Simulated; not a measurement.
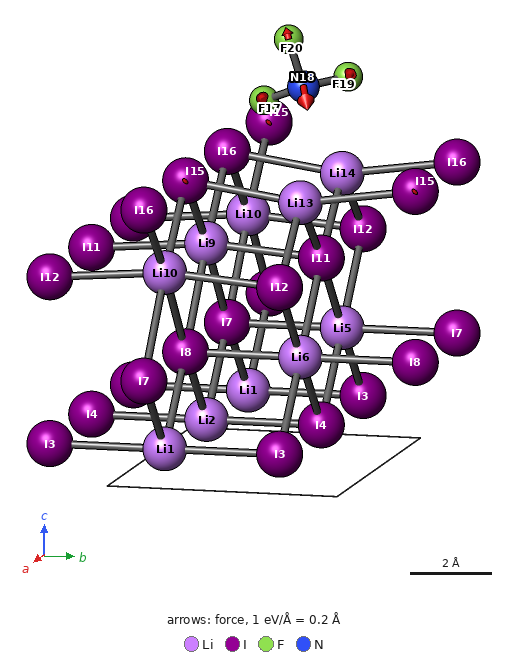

Starting geometry of a slab of composition Li8I8NF3 (cut from the Fm-3m phase) with the computed forces as red arrows. Style: ball-and-stick. Shown: the cell of the calculation, outlined in the plane, without the vacuum (origin shifted), slightly off an axis.

Case: 1 NF3 a cell, tilted, over a hollow Li-I site. The slab is the (1 1 0) face of LiI with NF3 on it. 8 atoms are held fixed.

These are results of DFT PBE+D3(BJ), scalar-relativistic, plane waves, PAW, not measurements. (plane-wave cutoff 420 eV; k-point mesh 2 × 3 × 1; occupations gaussian; smearing width 0.05 eV; no spin polarisation; dipole correction; atoms relaxed in a fixed cell; force threshold 0.04 eV/Å; at most 100 steps)

### What follows when this structure is relaxed?

It isn't relaxed: the largest force vector, on N18, is 4.38 eV/Å. The final displacements have little in common with the starting forces (cosine between the two patterns −0.04). The atom that moves furthest is F17 (1.63 Å within the plane). Largest moves by element: F 1.63 Å, N 0.52 Å, Li 0.09 Å, I 0.07 Å. The cell stays as it was. Near-neighbour distances that change, for instance: Li14–F17 3.317 → 2.353 Å, F17–N18 1.351 → 1.435 Å, I12–Li14 2.721 → 2.782 Å, I8–Li10 3.140 → 3.092 Å. Bond angles that change, for instance: F17–N18–F20 106.7° → 101.3°, F17–N18–F19 106.7° → 101.7°, I16–Li14–I16 163.8° → 167.4°. Over 22 geometry steps the energy falls by 0.485 eV per cell of the calculation. Largest force component left free by the constraints: 3.4 eV/Å at the start, 0.034 eV/Å at the end. The forces were under the threshold at step 16 (counted from 0), but the run went on from there. Cost: 9.8 min on 4 threads of Arm Neoverse V1 (shared host), peak memory 2.4 GiB.

Limits of the set-up: the periodic images lie only 5.9 Å apart, so the values are limited by the cell's size.
